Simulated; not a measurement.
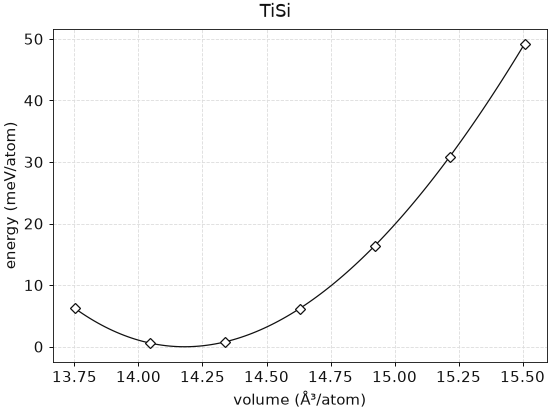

The picture above shows the energy against volume for TiSi, space group Cmmm (No. 65).

The given structure:
```cif
data_structure
_symmetry_space_group_name_H-M 'P 1'
_symmetry_Int_Tables_number 1
_cell_length_a 2.7898
_cell_length_b 2.7898
_cell_length_c 3.8039
_cell_angle_alpha 90.000
_cell_angle_beta 90.000
_cell_angle_gamma 98.764
_cell_volume 29.26
loop_
_atom_site_label
_atom_site_type_symbol
_atom_site_fract_x
_atom_site_fract_y
_atom_site_fract_z
_atom_site_occupancy
Ti1 Ti 0.50000 0.50000 0.00000 1
Si1 Si 0.00000 0.00000 0.50000 1
```

Computed with an electronic-structure code: all-electron LAPW DFT, no spin polarisation; energies at scaled volumes of the given cell, shape and fractions fixed, counted from the fit's minimum, third-order Birch-Murnaghan fit. Level: PBEsol.

```json
{"setting": "k mesh", "value": "10×10×7"}
{"setting": "occupations", "value": "Fermi–Dirac"}
{"setting": "smearing width", "value": "0.05 eV"}
{"setting": "potentials", "value": "all electron LAPW, scalar relativistic"}
{"setting": "program settings", "value": "basis error eV/atom 0.0005"}
```

Question: How stiff is the solid, and where is its volume at rest?

Answer: A third-order Birch–Murnaghan fit gives V0 = 14.18 Å³/atom, B0 = 147 GPa and B′ = 3.9.

Note: the atomic fractions, and in a volume scan the shape, are frozen while scaling, which makes layered, chain and framework solids too stiff.

Timing: the PBEsol equation of state behind this (2 atoms in its input) took 1.8 min on one thread of Arm Neoverse V2. The host was shared, and the program was a development build.
